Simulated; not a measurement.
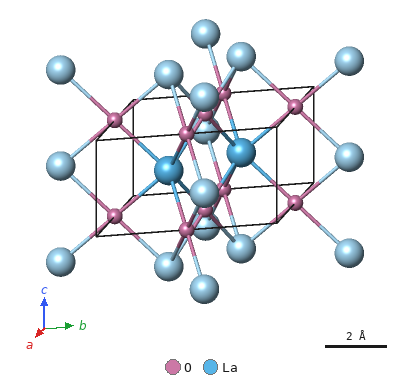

A ball-and-stick rendering, viewed slightly off an axis. The frame is the unit cell; atoms at its boundary are shown with their periodic copies. Every bond is drawn to its end, so some atoms lie outside the box, in fainter colours.

Determine the stoichiometry.

Answer. La2O3. The cell holds 2 La, 3 O, counting shared atoms by their share.

Which atoms are bonded to La?

Answer. Six O in a trigonal prismatic arrangement at about 2.5 Å.

Give the coordination environment of O.

Answer. Each O has four La in a distorted square planar arrangement at about 2.5 Å.

How is the structure connected?

Answer. The bonds build a three-dimensional framework.

The cell started as a structure as deposited in the Crystallography Open Database. Earlier steps of the study may have refined or changed the cell and positions. The program was used for an electronic-structure calculation on it.

Timing: the r2SCAN single point behind this (5 atoms in its input) needed 18 s on 4 threads of Intel Xeon at 2.8 GHz (Skylake/Cascade Lake), with a peak memory of 0.88 GiB. The host was shared with other jobs. The program was a development build.
